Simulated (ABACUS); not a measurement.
Electronic-structure run of SnSe$_{2}$ (part 2 of 2)

Continued. System: SnSe$_{2}$ (3 atoms in the cell). Method: Kohn-Sham DFT of a periodic cell, r2SCAN, SG15 ONCV 1.2 PBE, no spin polarisation (ABACUS 3.10.1); cutoff 1374.17 eV, 5×5×3 k-mesh, fermi-dirac of 0.05 eV. The structure derives from an entry of the Crystallography Open Database.

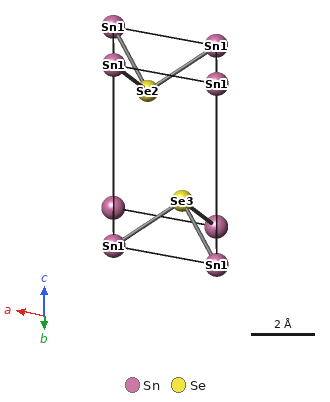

The input geometry (ball-and-stick view of the cell of the calculation, seen at an oblique angle; atoms are numbered from 1 in the order of the input).

## The program's output, continued
```
----------------------------------------------------------
     Energy           Rydberg                 eV
----------------------------------------------------------
 E_KohnSham     -157.8167069033      -2147.2064534808
 E_Harris       -157.8593605593      -2147.7867862426
 E_Fermi        0.5459723804         7.4283353239
----------------------------------------------------------

 PW ALGORITHM --------------- ION=   1  ELEC=   4--------------------------------

 Density error is 0.000115234474816
                          Error Threshold = 4.72924984895e-06
----------------------------------------------------------
     Energy           Rydberg                 eV
----------------------------------------------------------
 E_KohnSham     -157.8171681389      -2147.2127289127
 E_Harris       -157.8798563573      -2148.0656458807
 E_Fermi        0.5485265293         7.4630863030
----------------------------------------------------------

 PW ALGORITHM --------------- ION=   1  ELEC=   5--------------------------------

 Density error is 1.96038945889e-06
                          Error Threshold = 4.43209518521e-07
----------------------------------------------------------
     Energy           Rydberg                 eV
----------------------------------------------------------
 E_KohnSham     -157.8172196430      -2147.2134296624
 E_Harris       -157.8222419300      -2147.2817613832
 E_Fermi        0.5492505722         7.4729374113
----------------------------------------------------------

 PW ALGORITHM --------------- ION=   1  ELEC=   6--------------------------------

 Density error is 7.0580448724e-08
                          Error Threshold = 7.53995945725e-09
----------------------------------------------------------
     Energy           Rydberg                 eV
----------------------------------------------------------
 E_KohnSham     -157.8172204265      -2147.2134403222
 E_Harris       -157.8152555046      -2147.1867061887
 E_Fermi        0.5490924111         7.4707855188
----------------------------------------------------------

 PW ALGORITHM --------------- ION=   1  ELEC=   7--------------------------------

 Density error is 5.4260620515e-09
                          Error Threshold = 2.71463264323e-10
----------------------------------------------------------
     Energy           Rydberg                 eV
----------------------------------------------------------
 E_KohnSham     -157.8172204561      -2147.2134407251
 E_KS(sigma->0) -157.8172192527      -2147.2134243517
 E_Harris       -157.8179370941      -2147.2231910850
 E_band         -8.3593500032        -113.7347916195
 E_one_elec     -68.7380107469       -935.2286153433
 E_Hartree      45.4894408304        618.9155941273
 E_xc           -22.3948208822       -304.6971696874
 E_Ewald        -112.1738272505      -1526.2032170750
 E_entropy(-TS) -0.0000024068        -0.0000327467
 E_descf        0.0000000000         0.0000000000
 E_exx          0.0000000000         0.0000000000
 E_Fermi        0.5490903686         7.4707577304
----------------------------------------------------------

 charge density convergence is achieved
 final etot is -2147.2134407 eV
 EFERMI = 7.4707577304 eV

 STATE ENERGY(eV) AND OCCUPATIONS    NSPIN == 1
 1/3 kpoint (Cartesian) = 0.0000 0.0000 0.0000 (8953 pws)
       1       -14.0906      0.0266667
       2       -14.0906      0.0266667
       3       -14.0189      0.0266667
       4       -14.0085      0.0266667
       5       -14.0085      0.0266667
       6       -7.54580      0.0266667
       7       -5.69200      0.0266667
       8       0.755866      0.0266667
       9        6.33058      0.0266667
      10        6.33058      0.0266667
      11        6.71339      0.0266667
      12        6.71339      0.0266667
      13        7.05946      0.0266595
      14        8.25021    4.52579e-09
      15        10.4016    9.30627e-28
      16        11.9559    2.94106e-41
      17        11.9559    2.94106e-41
      18        15.9059    1.44422e-75
      19        16.7507    6.62957e-83
      20        16.7507    6.62957e-83
      21        17.2390    3.80266e-87
      22        17.8731        0.00000
      23        18.6034        0.00000

 2/3 kpoint (Cartesian) = -0.052480 0.030299 0.0000 (8936 pws)
       1       -14.1184       0.160000
       2       -14.0786       0.160000
       3       -14.0187       0.160000
       4       -14.0040       0.160000
       5       -14.0029       0.160000
       6       -7.13604       0.160000
       7       -5.43409       0.160000
       8       0.717119       0.160000
       9        3.87059       0.160000
      10        5.16393       0.160000
      11        5.29138       0.160000
      12        6.99263       0.159989
      13        6.99332       0.159989
      14        9.40181    2.69896e-18
      15        11.2187    4.46645e-34
      16        12.5917    5.29664e-46
      17        12.6739    1.02385e-46
      18        14.6160    1.38375e-63
      19        15.8412    3.15878e-74
      20        17.1447    1.50431e-85
      21        17.3490    2.52905e-87
      22        17.6181        0.00000
      23        18.7227        0.00000

 3/3 kpoint (Cartesian) = -0.10496 0.060598 0.0000 (8958 pws)
       1       -14.1666       0.160000
       2       -14.0680       0.160000
       3       -14.0314       0.160000
       4       -13.9847       0.160000
       5       -13.9803       0.160000
       6       -6.12813       0.160000
       7       -5.14351       0.160000
       8      -0.238932       0.160000
       9        2.63489       0.160000
      10        4.02089       0.160000
      11        4.40777       0.160000
      12        6.17714       0.160000
      13        6.83535       0.160000
      14        8.41277    1.05173e-09
      15        11.3352    4.34120e-35
      16        12.8785    1.71194e-48
      17        13.1627    5.81006e-51
      18        14.5529    4.88796e-63
      19        17.2861    8.88900e-87
      20        18.0521        0.00000
      21        19.4358        0.00000
      22        20.1967        0.00000
      23        20.4904        0.00000

------------------------------------------------------------------------------------------
 TOTAL-FORCE (eV/Angstrom)
------------------------------------------------------------------------------------------
                       Sn1         0.0000000000         0.0000000000         0.0000000000
                       Se1         0.0000000000         0.0000000000        -0.5477602981
                       Se2         0.0000000000         0.0000000000         0.5477602981
------------------------------------------------------------------------------------------

----------------------------------------------------------------
 TOTAL-STRESS (KBAR)
----------------------------------------------------------------
        33.4311639250        -0.0000000000        -0.0000000000
         0.0000000000        33.4311639254         0.0000000000
         0.0000000000         0.0000000000        46.6486133430
----------------------------------------------------------------
 TOTAL-PRESSURE: 37.836980 KBAR

 --------------------------------------------
 !FINAL_ETOT_IS -2147.2134407250837285 eV
 --------------------------------------------
```

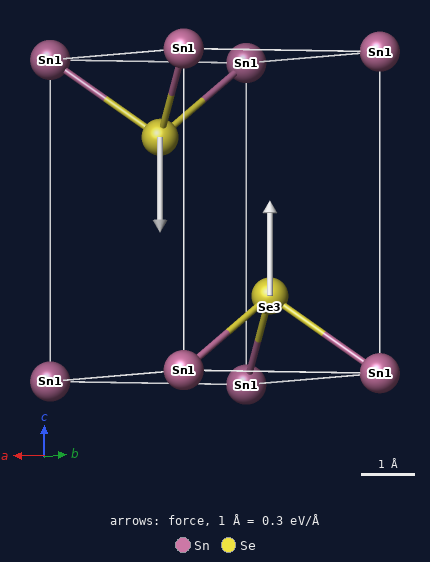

Forces on the atoms as white arrows (ball-and-stick view of the cell of the calculation, seen at an oblique angle; atoms are numbered from 1 in the order of the input). The largest act on Se2, Se3 (0.55 eV/Å). The geometry is not a stationary point of this energy.

This output came from the following input.

## Input file
```python
"""ABACUS run from a structure file: ASE reads it, the script writes STRU, KPT and INPUT."""
import re
import subprocess
import spglib
from ase import Atoms
from ase.io import read
from ase.units import Bohr

atoms = read("SnSe2.cif")
cell, frac, numbers = spglib.standardize_cell((atoms.cell[:], atoms.get_scaled_positions(), atoms.numbers), to_primitive=True, symprec=1e-4)
atoms = Atoms(numbers=numbers, cell=cell, scaled_positions=frac, pbc=True)  # the primitive cell
atoms = atoms[(-atoms.numbers).argsort(kind="stable")]  # ABACUS lists atoms element by element
pseudo = {'Sn': 'Sn_ONCV_PBE-1.2.upf', 'Se': 'Se_ONCV_PBE-1.2.upf'}
orbital = {}
magmoms = None
kmesh = [5, 5, 3]
params = {
    'suffix': 'SnSe2',
    'calculation': 'scf',
    'basis_type': 'pw',
    'pseudo_dir': './',
    'symmetry': 1,
    'dft_functional': 'MGGA_X_R2SCAN+MGGA_C_R2SCAN',
    'ecutwfc': 101,
    'pseudo_rcut': 10,
    'nspin': 1,
    'nbands': 23,
    'ks_solver': 'dav',
    'smearing_method': 'fd',
    'smearing_sigma': 0.00367493,
    'scf_thr': 1e-08,
    'scf_nmax': 100,
    'mixing_type': 'broyden',
    'mixing_beta': 0.7,
    'cal_force': 1,
    'cal_stress': 1,
    'mixing_tau': 1,
    'out_chg': 1,
    'kpar': 4,
}

symbols = atoms.get_chemical_symbols()
elements = list(dict.fromkeys(symbols))
lines = ["ATOMIC_SPECIES"] + [f"{e} {atoms.get_masses()[symbols.index(e)]:.4f} {pseudo[e]}" for e in elements]
if orbital:
    lines += ["", "NUMERICAL_ORBITAL"] + [orbital[e] for e in elements]
lines += ["", "LATTICE_CONSTANT", f"{1 / Bohr:.10f}", "", "LATTICE_VECTORS"]
lines += [" ".join(f"{x:.10f}" for x in v) for v in atoms.cell]
lines += ["", "ATOMIC_POSITIONS", "Direct"]
for e in elements:
    lines += ["", e, "0.0", str(symbols.count(e))]
    for i, p in enumerate(atoms.get_scaled_positions(wrap=False)):
        if symbols[i] == e:
            mag = "" if magmoms is None else " mag " + " ".join(str(x) for x in (magmoms[i] if isinstance(magmoms[i], list) else [magmoms[i]]))
            lines.append(" ".join(f"{x:.10f}" for x in p) + " 1 1 1" + mag)
open("STRU", "w").write("\n".join(lines) + "\n")
open("KPT", "w").write("K_POINTS\n0\nGamma\n%d %d %d 0 0 0\n" % tuple(kmesh))
open("INPUT", "w").write("INPUT_PARAMETERS\n" + "".join(f"{k:<20s}{v}\n" for k, v in params.items()))

done = subprocess.run(['mpirun', '-np', '4', 'abacus'])
if done.returncode:
    raise SystemExit(done.returncode)
log = open("OUT.SnSe2/running_scf.log").read()
print("final energy (eV):", re.findall(r"FINAL_ETOT_IS (\S+)", log))
```

## File SnSe2.cif
```
data_SnSe2
_cell_length_a 3.81100000
_cell_length_b 3.81100000
_cell_length_c 6.13600000
_cell_angle_alpha 90.00000000
_cell_angle_beta 90.00000000
_cell_angle_gamma 120.00000000
_space_group_name_H-M_alt 'P-3m1'
_space_group_name_Hall '-P 3 2"'
_space_group_IT_number 164
loop_
_space_group_symop_operation_xyz
'x,y,z'
'-x,-y,-z'
'-y,x-y,z'
'y,-x+y,-z'
'-x+y,-x,z'
'x-y,x,-z'
'y,x,-z'
'-y,-x,z'
'x-y,-y,-z'
'-x+y,y,z'
'-x,-x+y,-z'
'x,x-y,z'
loop_
_atom_site_label
_atom_site_type_symbol
_atom_site_symmetry_multiplicity
_atom_site_Wyckoff_symbol
_atom_site_fract_x
_atom_site_fract_y
_atom_site_fract_z
_atom_site_occupancy
Sn1 Sn 1 a 0.0000000000 0.0000000000 0.0000000000 1
Se1 Se 2 d 0.6666666667 0.3333333333 0.7510000000 1
```

## File INPUT
```
INPUT_PARAMETERS
suffix              SnSe2
calculation         scf
basis_type          pw
pseudo_dir          ./
symmetry            1
dft_functional      MGGA_X_R2SCAN+MGGA_C_R2SCAN
ecutwfc             101
pseudo_rcut         10
nspin               1
nbands              23
ks_solver           dav
smearing_method     fd
smearing_sigma      0.00367493
scf_thr             1e-08
scf_nmax            100
mixing_type         broyden
mixing_beta         0.7
cal_force           1
cal_stress          1
mixing_tau          1
out_chg             1
kpar                4
```

## File STRU
```
ATOMIC_SPECIES
Sn 118.7100 Sn_ONCV_PBE-1.2.upf
Se 78.9710 Se_ONCV_PBE-1.2.upf

LATTICE_CONSTANT
1.8897261258

LATTICE_VECTORS
3.8110000000 0.0000000000 0.0000000000
-1.9055000000 3.3004228138 0.0000000000
0.0000000000 0.0000000000 6.1360000000

ATOMIC_POSITIONS
Direct

Sn
0.0
1
0.0000000000 0.0000000000 0.0000000000 1 1 1

Se
0.0
2
0.6666666667 0.3333333333 0.7510000000 1 1 1
0.3333333333 0.6666666667 0.2490000000 1 1 1
```

## File KPT
```
K_POINTS
0
Gamma
5 5 3 0 0 0
```

Command:
```bash
OMP_NUM_THREADS=1 python run_abacus.py > log
```

## Key numbers

- outcome: converged
- space group (tolerance 0.01 Å): P-3m1 (164)
- electrons treated: 26
- free energy: −2147.2134 eV
- Fermi energy of the self-consistent step: 7.471 eV
- gap on the k-point mesh: 0.84 eV
- pressure: 3.78 GPa
- largest force (length of the vector): 0.548 eV/Å
- hardware: 4 threads of Intel Xeon @ 2.50GHz (Skylake/Cascade Lake), 16 GiB of memory available, shared host
